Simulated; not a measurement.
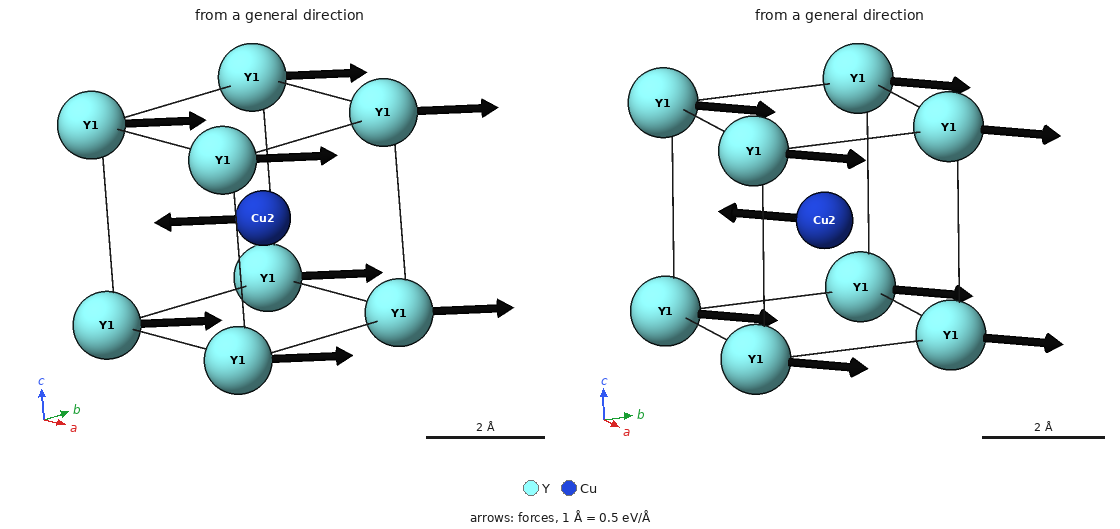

The figure gives a spheres-only picture of the atoms, viewed from two general directions. The simulation cell is drawn as a box. The arrows are the computed forces on the atoms.

System: YCu. Results below were computed with DFT PBE, scalar-relativistic, plane waves, PAW; the settings were a basis cut at 420 eV, k-points on a 10×10×10 grid, Gaussian smearing of 0.1 eV, no spin polarisation.

Q: Is this an equilibrium geometry?

A: No. The atoms still feel forces of up to about 0.71 eV/Å, far above a usual threshold of 0.01 to 0.03 eV/Å.

Q: Identify the atom with the maximum force.

A: Y1 and Cu2, about 0.71 eV/Å.

The structure was taken from a structure listed in the Materials Project. The cell was then strained or its atoms displaced on purpose. The program was used for an electronic-structure calculation on it.

Cost: the PBE single point behind this (2 atoms in its input) needed 26 s of wall time on one thread (processor not recorded). The program was a development build.
